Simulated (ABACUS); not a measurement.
## Run report: SiC, converge calculation

SiC (2 atoms in the cell), computed with Kohn-Sham DFT of a periodic cell, PBE, unnamed-code NC PBE, no spin polarisation (ABACUS 3.10.1).

The structure derives from an entry of the Crystallography Open Database. It belongs to a series of runs on one base structure; here: basis = pw.

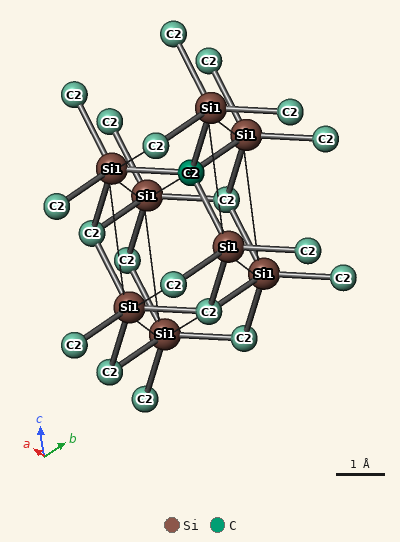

Fig. 1: The structure (ball-and-stick view of the cell of the calculation, set on other vectors, seen at an oblique angle; neighbours outside the cell are drawn fainter; atoms are numbered from 1 in the order of the input). Near neighbours in the crystal (not all of them lie inside the picture): Si has 4 C at 1.70 to 2.08 Å; C has 4 Si at 1.70 to 2.08 Å.

The input
```
INPUT_PARAMETERS
suffix              SiC
calculation         scf
basis_type          pw
pseudo_dir          ./
symmetry            1
dft_functional      pbe
ecutwfc             100
pseudo_rcut         7
nspin               1
nbands              8
ks_solver           dav
smearing_method     mp
smearing_sigma      0.00734986
scf_thr             1e-08
scf_nmax            100
mixing_type         broyden
mixing_beta         0.7
cal_force           1
cal_stress          1
kpar                4
```

File STRU
```
ATOMIC_SPECIES
Si 28.0850 Si.upf
C 12.0110 C.upf

LATTICE_CONSTANT
1.8897261246

LATTICE_VECTORS
0.0000000000 2.1790000000 2.1790000000
2.1790000000 0.0000000000 2.1790000000
2.1790000000 2.1790000000 0.0000000000

ATOMIC_POSITIONS
Direct

Si
0.0
1
0.0283340000 -0.0231180000 0.0336110000 1 1 1

C
0.0
1
0.7004910000 0.8022890000 0.7520680000 1 1 1
```

File KPT
```
K_POINTS
0
Gamma
7 7 7 0 0 0
```

Command:
```bash
OMP_NUM_THREADS=1 mpirun -np 4 abacus > log
```

What the program printed
```
ABACUS v3.10.1

               Atomic-orbital Based Ab-initio Computation at UStc

 ------------------------------------------------------------------------------------

 READING GENERAL INFORMATION
                           global_out_dir = OUT.SiC/
                           global_in_card = INPUT
                               pseudo_dir = ./
                              orbital_dir =
                                    DSIZE = 4
                                    GSIZE = 1

 READING UNITCELL INFORMATION
                                    ntype = 2
                  lattice constant (Bohr) = 1.88973
              lattice constant (Angstrom) = 1

 READING ATOM TYPE 1
                               atom label = Si
                      L=0, number of zeta = 1
                      L=1, number of zeta = 1
                      L=2, number of zeta = 1
             number of atom for this type = 1

 READING ATOM TYPE 2
                               atom label = C
                      L=0, number of zeta = 1
                      L=1, number of zeta = 1
                      L=2, number of zeta = 1
             number of atom for this type = 1

                        TOTAL ATOM NUMBER = 2
DIRECT COORDINATES
    atom                   x                   y                   z     mag                  vx                  vy                  vz
taud_Si1            0.0283340000        0.9768820000        0.0336110000  0.0000        0.0000000000        0.0000000000        0.0000000000
taud_C1            0.7004910000        0.8022890000        0.7520680000  0.0000        0.0000000000        0.0000000000        0.0000000000

                          Volume (Bohr^3) = 139.636
                             Volume (A^3) = 20.6919

 Lattice vectors: (Cartesian coordinate: in unit of a_0)
                   +0              +2.179              +2.179
               +2.179                  +0              +2.179
               +2.179              +2.179                  +0
 Reciprocal vectors: (Cartesian coordinate: in unit of 2 pi/a_0)
            -0.229463           +0.229463           +0.229463
            +0.229463           -0.229463           +0.229463
            +0.229463           +0.229463           -0.229463
 The esolver type has been set to : ksdft_pw

                PAO radial cut off (Bohr) = 7

 Read in pseudopotential file is Si.upf
                     pseudopotential type = NC
          exchange-correlation functional = PBE
                 nonlocal core correction = 1
                        valence electrons = 4
                                     lmax = 2
                           number of zeta = 2
                     number of projectors = 6
                           L of projector = 0
                           L of projector = 0
                           L of projector = 1
                           L of projector = 1
                           L of projector = 2
                           L of projector = 2
                PAO radial cut off (Bohr) = 7

 Read in pseudopotential file is C.upf
                     pseudopotential type = NC
          exchange-correlation functional = PBE
                 nonlocal core correction = 1
                        valence electrons = 4
                                     lmax = 1
                           number of zeta = 2
                     number of projectors = 4
                           L of projector = 0
                           L of projector = 0
                           L of projector = 1
                           L of projector = 1
     initial pseudo atomic orbital number = 8

 SETUP THE ELECTRONS NUMBER
            electron number of element Si = 4
      total electron number of element Si = 4
             electron number of element C = 4
       total electron number of element C = 4
            AUTOSET number of electrons:  = 8
                           occupied bands = 4
                                   NBANDS = 8
                                   NLOCAL = 18

 SETUP THE PLANE WAVE BASIS
 energy cutoff for charge/potential (unit:Ry) = 400
            fft grid for charge/potential = [ 40, 40, 40 ]
                        fft grid division = [ 1, 1, 1 ]
        big fft grid for charge/potential = [ 40, 40, 40 ]
                                     nbxx = 64000
                                     nrxx = 64000

 SETUP PLANE WAVES FOR CHARGE/POTENTIAL
                    number of plane waves = 18883
                         number of sticks = 931

 PARALLEL PW FOR CHARGE/POTENTIAL
     PROC   COLUMNS(POT)             PW
        1            931          18883
 --------------- sum -------------------
        1            931          18883
                            number of |g| = 231
                                  max |g| = 36.0149
                                  min |g| = 0

----------- Double Check Mixing Parameters Begin ------------
mixing_type: broyden
mixing_beta: 0.7
mixing_gg0: 1
mixing_gg0_min: 0.1
mixing_ndim: 8
----------- Double Check Mixing Parameters End ------------

 LATTICE VECTORS: (CARTESIAN COORDINATE: IN UNIT OF A0)
                   +0              +2.179              +2.179
               +2.179                  +0              +2.179
               +2.179              +2.179                  +0
                       right hand lattice = 1
                                   NORM_A = 3.08157
                                   NORM_B = 3.08157
                                   NORM_C = 3.08157
                           ALPHA (DEGREE) = 60
                           BETA  (DEGREE) = 60
                           GAMMA (DEGREE) = 60

 The lattice vectors have been changed (STRU_SIMPLE.cif)

(for optimal symmetric configuration:)
                             BRAVAIS TYPE = 3
                     BRAVAIS LATTICE NAME = 03. Cubic F (face-centered)
                                    ibrav = 3
                                    IBRAV = 3
                                  BRAVAIS = FACE CENTERED CUBIC
                       LATTICE CONSTANT A = 4.358
Original cell was already a primitive cell.
                        ROTATION MATRICES = 48
              PURE POINT GROUP OPERATIONS = 1
                   SPACE GROUP OPERATIONS = 1
                              POINT GROUP = C_1
               POINT GROUP IN SPACE GROUP = C_1

 SETUP K-POINTS
                                    nspin = 1
                   Input type of k points = Monkhorst-Pack(Gamma)
                                   nkstot = 343
                       right hand lattice = 1
(for reciprocal lattice: )
                             BRAVAIS TYPE = 2
                     BRAVAIS LATTICE NAME = 02. Cubic I (body-centered)
                                    ibrav = 2
                       right hand lattice = 1
(for k-lattice: )
                             BRAVAIS TYPE = 2
                     BRAVAIS LATTICE NAME = 02. Cubic I (body-centered)
                                    ibrav = 2
                       right hand lattice = 1
                        ROTATION MATRICES = 48
                               nkstot_ibz = 172
K-POINTS REDUCTION ACCORDING TO SYMMETRY
     IBZ    DIRECT_X    DIRECT_Y    DIRECT_Z  WEIGHT  ibz2bz
       1  0.00000000  0.00000000  0.00000000  0.0029       0
       2  0.14285714  0.00000000  0.00000000  0.0058       1
       3  0.28571429  0.00000000  0.00000000  0.0058       2
       4  0.42857143  0.00000000  0.00000000  0.0058       3
       5  0.00000000  0.14285714  0.00000000  0.0058       7
       6  0.14285714  0.14285714  0.00000000  0.0058       8
       7  0.28571429  0.14285714  0.00000000  0.0058       9
       8  0.42857143  0.14285714  0.00000000  0.0058      10
       9  0.42857143 -0.14285714  0.00000000  0.0058      11
      10  0.28571429 -0.14285714  0.00000000  0.0058      12
      11 -0.14285714  0.14285714  0.00000000  0.0058      13
      12  0.00000000  0.28571429  0.00000000  0.0058      14
      13  0.14285714  0.28571429  0.00000000  0.0058      15
      14  0.28571429  0.28571429  0.00000000  0.0058      16
      15  0.42857143  0.28571429  0.00000000  0.0058      17
      16  0.42857143 -0.28571429  0.00000000  0.0058      18
      17 -0.28571429  0.28571429  0.00000000  0.0058      19
      18 -0.14285714  0.28571429  0.00000000  0.0058      20
      19  0.00000000  0.42857143  0.00000000  0.0058      21
      20  0.14285714  0.42857143  0.00000000  0.0058      22
      21  0.28571429  0.42857143  0.00000000  0.0058      23
      22  0.42857143  0.42857143  0.00000000  0.0058      24
      23 -0.42857143  0.42857143  0.00000000  0.0058      25
      24 -0.28571429  0.42857143  0.00000000  0.0058      26
      25 -0.14285714  0.42857143  0.00000000  0.0058      27
      26  0.00000000  0.00000000  0.14285714  0.0058      49
      27  0.14285714  0.00000000  0.14285714  0.0058      50
      28  0.28571429  0.00000000  0.14285714  0.0058      51
      29  0.42857143  0.00000000  0.14285714  0.0058      52
      30  0.42857143  0.00000000 -0.14285714  0.0058      53
[... 142 further k points ...]

                               nkstot now = 172
[... K-POINTS DIRECT COORDINATES: 172 rows ...]

           k-point number in this process = 43
       minimum distributed K point number = 43
[... stars of the k points ...]

[... K-POINTS CARTESIAN COORDINATES: 43 rows ...]

[... K-POINTS DIRECT COORDINATES: 43 rows ...]

 SETUP PLANE WAVES FOR WAVE FUNCTIONS
     energy cutoff for wavefunc (unit:Ry) = 100
              fft grid for wave functions = [ 40, 40, 40 ]
                    number of plane waves = 3119
                         number of sticks = 283

 PARALLEL PW FOR WAVE FUNCTIONS
     PROC   COLUMNS(POT)             PW
        1            283           3119
 --------------- sum -------------------
        1            283           3119

 SETUP NONLOCAL PSEUDOPOTENTIALS IN PLANE WAVE BASIS
 Si non-local projectors:
 projector 1 L=0
 projector 2 L=0
 projector 3 L=1
 projector 4 L=1
 projector 5 L=2
 projector 6 L=2
 C non-local projectors:
 projector 1 L=0
 projector 2 L=0
 projector 3 L=1
 projector 4 L=1
      TOTAL NUMBER OF NONLOCAL PROJECTORS = 26

 Init Non-Local PseudoPotential table :
 Init Non-Local-Pseudopotential done.

                                     npwx = 2397

 Make real space PAO into reciprocal space.
       max mesh points in Pseudopotential = 701
     dq(describe PAO in reciprocal space) = 0.01
                                    max q = 1204

 number of pseudo atomic orbitals for Si is 2
WARNING: norm of atomic wavefunction # 1 of atomic type Si is 0.999875, renormalized
WARNING: norm of atomic wavefunction # 2 of atomic type Si is 0.996125, renormalized

 number of pseudo atomic orbitals for C is 2
WARNING: norm of atomic wavefunction # 1 of atomic type C is 0.999989, renormalized
WARNING: norm of atomic wavefunction # 2 of atomic type C is 0.999518, renormalized

 -------------------------------------------
 SELF-CONSISTENT
 -------------------------------------------
                                 init_chg = atomic

 PW ALGORITHM --------------- ION=   1  ELEC=   1--------------------------------

 Density error is 0.486342992131
                          Error Threshold = 0.01
----------------------------------------------------------
     Energy           Rydberg                 eV
----------------------------------------------------------
 E_KohnSham     -20.3452679848       -276.8115719308
 E_Harris       -19.2144734163       -261.4263225308
 E_Fermi        0.6975866966         9.4911539227
----------------------------------------------------------

 PW ALGORITHM --------------- ION=   1  ELEC=   2--------------------------------

 Density error is 0.110276601123
                          Error Threshold = 0.00607928740163
----------------------------------------------------------
     Energy           Rydberg                 eV
----------------------------------------------------------
 E_KohnSham     -20.4774754069       -278.6103461889
 E_Harris       -21.1210280308       -287.3663288372
 E_Fermi        0.8029290987         10.9244108318
----------------------------------------------------------

 PW ALGORITHM --------------- ION=   1  ELEC=   3--------------------------------

 Density error is 0.00179655649236
                          Error Threshold = 0.00137845751404
----------------------------------------------------------
     Energy           Rydberg                 eV
----------------------------------------------------------
 E_KohnSham     -20.4993398382       -278.9078270377
 E_Harris       -20.4575607182       -278.3393929483
 E_Fermi        0.7672926467         10.4395520287
----------------------------------------------------------

 PW ALGORITHM --------------- ION=   1  ELEC=   4--------------------------------

 Density error is 7.38668144737e-05
                          Error Threshold = 2.24569561545e-05
----------------------------------------------------------
     Energy           Rydberg                 eV
----------------------------------------------------------
 E_KohnSham     -20.4997244460       -278.9130598958
 E_Harris       -20.4902700556       -278.7844263144
 E_Fermi        0.7713940844         10.4953549518
----------------------------------------------------------

 PW ALGORITHM --------------- ION=   1  ELEC=   5--------------------------------

 Density error is 1.69519635041e-06
                          Error Threshold = 9.23335180922e-07
----------------------------------------------------------
     Energy           Rydberg                 eV
----------------------------------------------------------
 E_KohnSham     -20.4997387351       -278.9132543086
 E_Harris       -20.4981872423       -278.8921451660
 E_Fermi        0.7726123867         10.5119308051
----------------------------------------------------------

 PW ALGORITHM --------------- ION=   1  ELEC=   6--------------------------------

 Density error is 3.26427367011e-07
                          Error Threshold = 2.11899543801e-08
----------------------------------------------------------
     Energy           Rydberg                 eV
----------------------------------------------------------
 E_KohnSham     -20.4997393211       -278.9132622823
 E_Harris       -20.5007049731       -278.9264006507
 E_Fermi        0.7729299062         10.5162508794
----------------------------------------------------------

 PW ALGORITHM --------------- ION=   1  ELEC=   7--------------------------------

 Density error is 5.13811198642e-09
                          Error Threshold = 4.08034208764e-09
----------------------------------------------------------
     Energy           Rydberg                 eV
----------------------------------------------------------
 E_KohnSham     -20.4997393945       -278.9132632804
 E_KS(sigma->0) -20.4997398122       -278.9132689634
 E_Harris       -20.4996475849       -278.9120141471
 E_band         2.0980973036         28.5460782868
 E_one_elec     5.5078275996         74.9378389556
 E_Hartree      2.3892405958         32.5072859958
 E_xc           -7.5785255535        -103.1111299661
 E_Ewald        -20.8182832895       -283.2472753149
 E_entropy(-TS) 0.0000012531         0.0000170492
 E_descf        0.0000000000         0.0000000000
 E_exx          0.0000000000         0.0000000000
 E_Fermi        0.7728066610         10.5145740417
----------------------------------------------------------

 charge density convergence is achieved
 final etot is -278.91326328 eV
 EFERMI = 10.514574042 eV

 STATE ENERGY(eV) AND OCCUPATIONS    NSPIN == 1
 1/43 kpoint (Cartesian) = 0.0000 0.0000 0.0000 (2397 pws)
       1       -5.96018     0.00583090
       2        8.18211     0.00583090
       3        9.58877     0.00583090
       4        10.4304     0.00583034
       5        15.3973   -1.11147e-88
       6        16.5829   -1.38136e-88
       7        16.7074   -1.40969e-88
       8        17.4623   -1.58152e-88

 2/43 kpoint (Cartesian) = -0.032780 0.032780 0.032780 (2343 pws)
       1       -5.55838      0.0116618
       2        6.74246      0.0116618
       3        9.20210      0.0116618
       4        10.1117      0.0116618
       5        15.7076   -2.36419e-88
       6        16.8682   -2.89260e-88
       7        17.1611   -3.02596e-88
       8        18.1036   -3.45502e-88

 3/43 kpoint (Cartesian) = -0.065561 0.065561 0.065561 (2358 pws)
       1       -4.38512      0.0116618
       2        3.78241      0.0116618
       3        8.62520      0.0116618
       4        9.58082      0.0116618
       5        15.1726   -2.12062e-88
       6        17.0301   -2.96630e-88
       7        18.1897   -3.49420e-88
       8        18.7579   -3.75290e-88

 4/43 kpoint (Cartesian) = -0.098341 0.098341 0.098341 (2355 pws)
       1       -2.66242      0.0116618
       2       0.942258      0.0116618
       3        8.27593      0.0116618
       4        9.25897      0.0116618
       5        14.7756   -1.93991e-88
       6        16.4030   -2.68080e-88
       7        17.8128   -3.32264e-88
       8        19.2603   -3.98163e-88

 5/43 kpoint (Cartesian) = 0.032780 -0.032780 0.032780 (2343 pws)
       1       -5.57274      0.0116618
       2        7.83168      0.0116618
       3        8.35360      0.0116618
       4        9.54522      0.0116618
       5        15.7303   -2.37455e-88
       6        16.7146   -2.82266e-88
       7        17.3306   -3.10308e-88
       8        17.9214   -3.37207e-88

 6/43 kpoint (Cartesian) = 0.0000 0.0000 0.065561 (2361 pws)
       1       -5.43393      0.0116618
       2        7.15414      0.0116618
       3        8.69569      0.0116618
       4        9.36425      0.0116618
       5        15.2719   -2.16585e-88
       6        16.2889   -2.62884e-88
       7        17.8607   -3.34442e-88
       8        18.6439   -3.70099e-88

[... levels at 37 further k points ...]

------------------------------------------------------------------------------------------
 TOTAL-FORCE (eV/Angstrom)
------------------------------------------------------------------------------------------
                       Si1         2.2092814448        -4.4357776602        -1.7475814936
                        C1        -2.2092814448         4.4357776602         1.7475814936
------------------------------------------------------------------------------------------

----------------------------------------------------------------
 TOTAL-STRESS (KBAR)
----------------------------------------------------------------
       135.5855117993       -70.5821246035      -173.3098109522
       -70.5821246035        48.3395045177        80.1565797954
      -173.3098109522        80.1565797954       158.5165829861
----------------------------------------------------------------
 TOTAL-PRESSURE: 114.147200 KBAR

 --------------------------------------------
 !FINAL_ETOT_IS -278.9132632803620027 eV
 --------------------------------------------
```

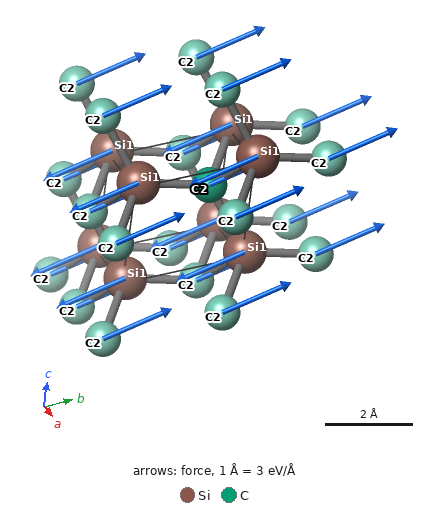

Fig. 2: Forces on the atoms as blue arrows (ball-and-stick view of the cell of the calculation, set on other vectors, seen slightly off an axis; neighbours outside the cell are drawn fainter; atoms are numbered from 1 in the order of the input). The largest act on Si1 (5.25 eV/Å); C2 (5.25 eV/Å). The geometry is not a stationary point of this energy.

Summary

- outcome: converged
- space group (tolerance 0.01 Å): P1 (1)
- electrons treated: 8
- free energy: −278.9133 eV
- Fermi energy of the self-consistent step: 10.515 eV
- gap on the k-point mesh: 0.46 eV
- pressure: 11.41 GPa
- largest force (length of the vector): 5.255 eV/Å
- hardware: 4 threads of AMD EPYC 7571, 12 GiB of memory available, shared host
- wall time: 41 s (CPU time 2.7 min)
- peak memory: 0.36 GiB
